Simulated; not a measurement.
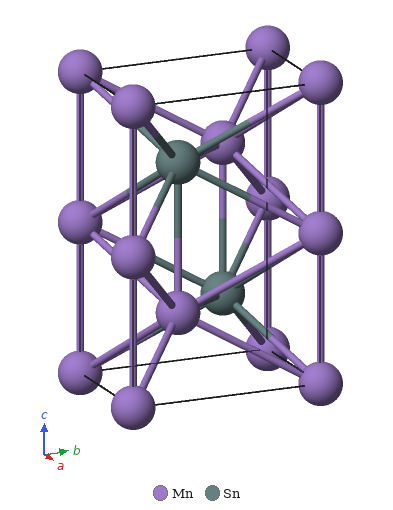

Shown here is a ball-and-stick view of the crystal, taken slightly off an axis. The conventional unit cell is outlined; an atom on or near a face, edge or corner is repeated at each equivalent position.

Bonding distances used: Mn–Mn up to 2.92 Å, Mn–Sn up to 2.92 Å (cut-off distances).

Question: What ratio of elements does the structure have?

Answer: Mn2Sn. The cell holds 4 Mn, 2 Sn, counting shared atoms by their share.

Question: Give the space group.

Answer: P6_3/mmc (No. 194), with Mn on 2a, Mn on 2d and Sn on 2c.

Question: To which structure type does it belong?

Answer: Ni₂In type.

Question: Does the bonding give isolated units, chains, sheets or a framework?

Answer: The bonds build a three-dimensional framework.

The structure was taken from a structure as deposited in the Crystallography Open Database. The geometry was optimised with the program, DFT LDA, scalar-relativistic, plane waves, PAW.

Timing: the LDA cell relaxation behind this (6 atoms in its input) needed 6.1 min (wall time) on one thread of Arm Neoverse V2. The host was shared, so the time is rough. The program was a development build.
